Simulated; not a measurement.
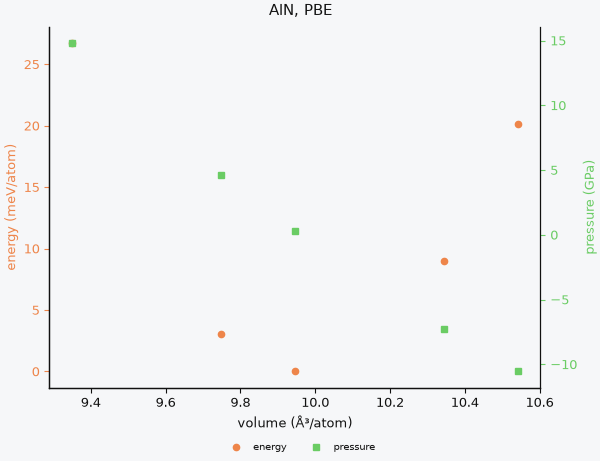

The plot gives the computed energy and pressure against volume for AlN, space group P6_3/mmc (No. 194).

Starting cell:
```
CELL_PARAMETERS angstrom
3.31212 0.00000 0.00000
-1.65606 2.86838 0.00000
0.00000 0.00000 4.18756
ATOMIC_POSITIONS crystal
Al 0.66667 0.33333 0.25000
Al 0.33333 0.66667 0.75000
N 0.66667 0.33333 0.75000
N 0.33333 0.66667 0.25000
```

Calculation: plane-wave DFT, no spin polarisation; energies at scaled volumes of the given cell, shape and fractions fixed, counted from the fit's minimum, third-order Birch-Murnaghan fit. Level: PBE.

- k mesh: 9×9×7
- occupations: Fermi–Dirac
- smearing width: 0.05 eV
- potentials: built-in PAW
- wave cutoff: 420 eV
- density cutoff: 1680 eV

The points at volume 9.55 Å³/atom and 10.14 Å³/atom are left out of the plot. What values does the calculation give there?

```json
{"volume (Å³/atom)": "9.55", "energy (meV/atom)": "11.74", "pressure (GPa)": "9.46"}
{"volume (Å³/atom)": "10.14", "energy (meV/atom)": "2.17", "pressure (GPa)": "-3.69"}
```

Note: the atomic fractions, and in a volume scan the shape, are frozen while scaling, which makes layered, chain and framework solids too stiff.

The PBE equation of state behind this (4 atoms in its input) took 11 s of wall time on 2 threads of Intel Xeon at 2.7 GHz. The host was shared, and the program was a development build.
